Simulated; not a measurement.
## A series of single points on Ga2O3

System: Ga2O3 (C2/m, 10 atoms in the cell).
Method: Kohn-Sham DFT of a periodic cell, PBE with D4, built-in PAW, no spin polarisation.

The 5 runs differ only in the geometry, by an even scaling of the cell at fixed fractional positions. The structure derives from an entry of the Crystallography Open Database.

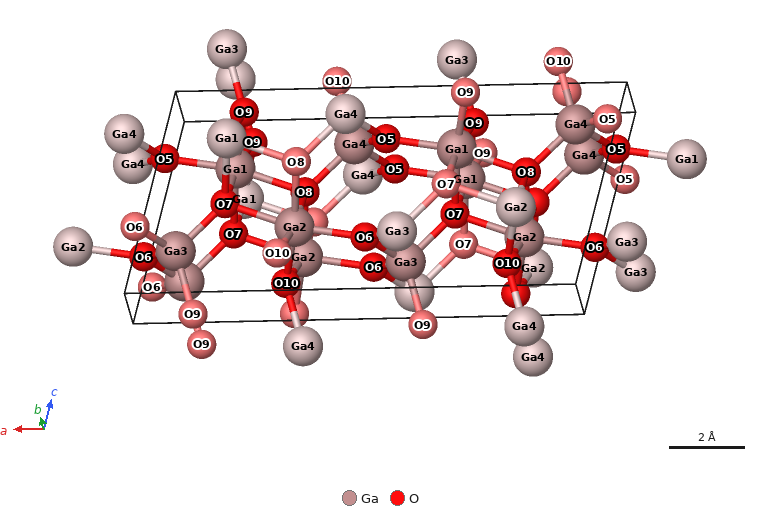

Figure 1. The structure of run 3 (ball-and-stick view of the cell 2 times as large as that of the calculation, set on its symmetry axes, seen at an oblique angle; neighbours outside the cell are drawn fainter; atoms are numbered from 1 in the order of the input).

### Input of run 3
```yaml
crystal:
  lattice:
    - [6.0660121878, -1.5083580822, 0.0]
    - [6.0660121878, 1.5083580822, 0.0]
    - [-1.3766866767, 0.0, 5.5922223059]
  atoms:
    - { symbol: Ga, position: [0.34134, 0.34134, 0.68598] }
    - { symbol: Ga, position: [0.65866, 0.65866, 0.31402] }
    - { symbol: Ga, position: [0.9095, 0.9095, 0.2054] }
    - { symbol: Ga, position: [0.0905, 0.0905, 0.7946] }
    - { symbol: O, position: [0.5041, 0.5041, 0.7434] }
    - { symbol: O, position: [0.4959, 0.4959, 0.2566] }
    - { symbol: O, position: [0.8267, 0.8267, 0.4368] }
    - { symbol: O, position: [0.1733, 0.1733, 0.5632] }
    - { symbol: O, position: [0.8355, 0.8355, 0.8902] }
    - { symbol: O, position: [0.1645, 0.1645, 0.1098] }
hamiltonian:
  xc: pbe
  pseudopotentials: { kind: paw }
  dispersion: d4
kpoints:
  mp_grid: { grid: [9, 9, 5] }
scf:
  occupations: { method: fermi_dirac, width: 0.05 }
output:
  forces: true
  stress: true
  eigenvalues: true
```

Command:
```bash
dft run input.yaml --threads 2 --pin off --max-ram 5120MiB --backend cpu --events-out ev --progress --plain --runs-dir out
```

Run 4 differs from it as follows:
```diff
-    - [6.0660121878, -1.5083580822, 0.0]
-    - [6.0660121878, 1.5083580822, 0.0]
-    - [-1.3766866767, 0.0, 5.5922223059]
+    - [6.107, -1.51855, 0.0]
+    - [6.107, 1.51855, 0.0]
+    - [-1.3859888959, 0.0, 5.630008738]
```

### Results, with one run withheld

| run | volume per atom (Å³) | free energy per atom, from the lowest run given (meV) | pressure (GPa) | gap on the mesh (eV) |
| --- | --- | --- | --- | --- |
| 1 | 9.816 | 48.95 | 19.92 | 3.02 |
| 2 | 10.025 | 26.69 | 14.34 | 2.82 |
| 3 | 10.233 | 11.34 | 9.32 | 2.62 |
| 4 | 10.442 | ? | ? | ? |
| 5 | 10.860 | 0.00 | −2.88 | 2.08 |

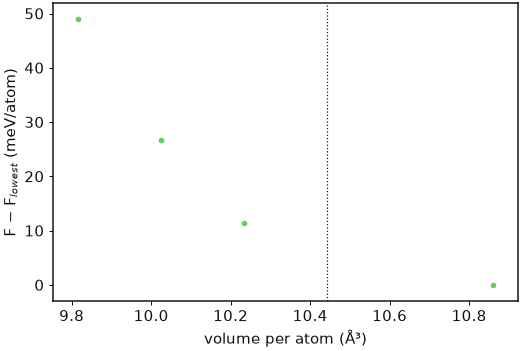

Figure 2. Free energy per atom of the runs given; the dotted line marks run 4.

Estimate the energy of run 4 from the others.

A quadratic polynomial in V^(−2/3) (the Birch–Murnaghan form), fitted to the 4 runs given, misses them by under 0.01 meV per atom. With x = V^(−2/3) − 0.21232 Å⁻², it reads F = 12.024 + 4344.9 x + 3.4671e+05 x² (meV per atom). At run 4 it gives 2.11 meV per atom, and the run itself gives 2.16. The slope of the fit gives a pressure −dF/dV of 4.85 GPa there, and the run prints 4.81 GPa. The fit has its minimum at 10.691 Å³ per atom, where V d²F/dV² gives 196 GPa. Cell shape and fractional positions are held, so this is the stiffness under even scaling; the relaxed bulk modulus wasn't computed. The gap on the mesh goes, without turning, from 3.02 eV in run 1 to 2.08 eV in run 5; run 4 has 2.44 eV. These are gaps of this functional on this mesh, which can miss the band edges; they aren't the measured gap.

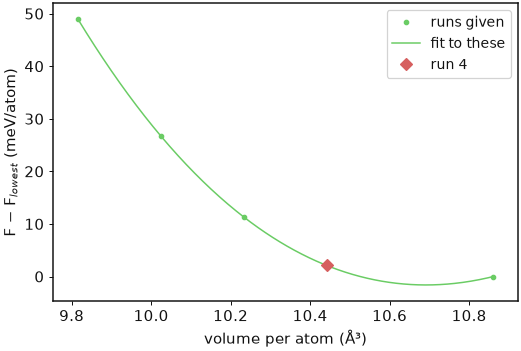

Figure 3. The fit and the withheld run.

### Output, shortened to warnings, some set-up lines, iterations and results (run 4)
```
Basis set: ecut = 420 eV, 2037 PW (Γ), FFT grids on a1−a2, a2, a3, exchange–correlation on 48×90×80 points (8 copies of the dense FFT grid, shifted against one another)
Symmetry: 4 space group operations
k-points: 115 of 405
Initial density: superposition of atomic densities (neutral atoms: chi_scale 0, normalization atom), corrected by the library's trained network
[...]
SCF iter   1: F=—  HF=-18543.124700 eV  |F-HF|=—  |Δ(HF+E_count)|=         —  Δρ=1.11e-3  dr2=4.20e-4  ethr=1.77e-3  ⟨swp⟩=6.0  Hψ=22778  notcnv=0  defer=47
SCF iter   2: F=—  HF=-18543.125716 eV  |F-HF|=—  |Δ(HF+E_count)|=   1.02e-3  Δρ=5.90e-4  dr2=1.34e-4  ethr=4.77e-7  ⟨swp⟩=2.8  Hψ=12900  notcnv=0  defer=182
SCF iter   3: F=—  HF=-18543.126161 eV  |F-HF|=—  |Δ(HF+E_count)|=   4.45e-4  Δρ=2.17e-4  dr2=3.43e-5  ethr=1.53e-7  ⟨swp⟩=2.0  Hψ=10816  notcnv=0  defer=35
SCF iter   4: F=—  HF=-18543.126259 eV  |F-HF|=—  |Δ(HF+E_count)|=   9.84e-5  Δρ=6.38e-5  dr2=3.76e-6  ethr=3.89e-8  ⟨swp⟩=2.0  Hψ=10115  notcnv=0  defer=35
SCF iter   5: F=—  HF=-18543.126262 eV  |F-HF|=—  |Δ(HF+E_count)|=   2.77e-6  Δρ=2.94e-5  dr2=8.54e-7  ethr=4.27e-9  ⟨swp⟩=2.2  Hψ=10663  notcnv=0  defer=35
SCF iter   6: F=—  HF=-18543.126262 eV  |F-HF|=—  |Δ(HF+E_count)|=   3.76e-7  Δρ=1.38e-5  dr2=1.59e-7  ethr=9.70e-10  ⟨swp⟩=2.0  Hψ=10641  notcnv=0  defer=35
SCF iter   7: F=-18543.126262 eV  HF=-18543.126262 eV  |F-HF|=6.17e-9  |Δ(HF+E_count)|=   5.25e-8  Δρ=3.93e-6  dr2=1.06e-8  ethr=1.14e-10  ⟨swp⟩=6.8  Hψ=22868  notcnv=0
SCF 1 converged in 7 iterations: F = -18543.126262 eV  dr2 = 1.06e-8
SCF converged after 7 iterations
Free energy (F): -18543.126262 eV
Harris-Foulkes:  -18543.126262 eV  (|F-HF|=6.17e-9)
Internal energy: -18543.126262 eV  (E = F + TS)
E sigma→0 (E₀):  -18543.126262 eV
Fermi energy:    9.535453 eV
--- Per-component energies (eV) ---
  E_band       = -89.158001
  E_kinetic    = 1522.893925
  E_local      = -9088.641466  (includes V_loc(G=0)·N_el)
  E_nonlocal   = 2021.716276
  E_hartree    = 4084.861312
  E_xc         = -713.438041
  E_vxc        = -791.509880  (∫ρ·V_xc dr)
  E_paw        = -8942.605420  (= ΣΔE_a)
  E_vpaw       = -1923.355940  (= ΣTr[D̂ρ^β])
  E_aug_tail   = 0.014339  (compensation charges beyond the density's cutoff)
  E_ewald      = -7424.773589
  E_disp       = -3.153597  (pairwise vdW)
  E_smearing   = -0.000000  (= −TS)
  E_closure    = -0.000000  (closes the sum)
  Σ components = -18543.126262   (vs F -18543.126262, Δ=0.00e0)
--- Forces (eV/Å), atoms counted from 1 ---
  atom   1  Ga     0.02126313     0.00000000    -0.04610890
  atom   2  Ga    -0.02126313    -0.00000000     0.04610890
  atom   3  Ga    -0.10821640     0.00000000    -0.06255768
  atom   4  Ga     0.10821640    -0.00000000     0.06255768
  atom   5  O     -0.15449976     0.00000000    -0.04836999
  atom   6  O      0.15449976    -0.00000000     0.04836999
  atom   7  O      0.02345312    -0.00000000     0.03742176
  atom   8  O     -0.02345312     0.00000000    -0.03742176
  atom   9  O     -0.19433779    -0.00000000     0.08571114
  atom  10  O      0.19433779     0.00000000    -0.08571114
  max |Σ_I F_I| component: 2.78e-17 eV/Å
--- Stress (GPa, compression-positive) ---
        4.600477       0.000000       0.133529
        0.000000       5.459336      -0.000000
        0.133525      -0.000000       4.381349
  P = ⅓ Tr σ = 4.8137 GPa (48.137 kbar)
```

Run times: 5 timed runs behind this (PBE+D4 single point; inputs of 10 atoms) needed 12 to 13 s of wall time each (median 13 s), on 2 threads of Intel Xeon at 2.6 GHz (Ice Lake). The hosts were shared with other jobs. The program was a development build.
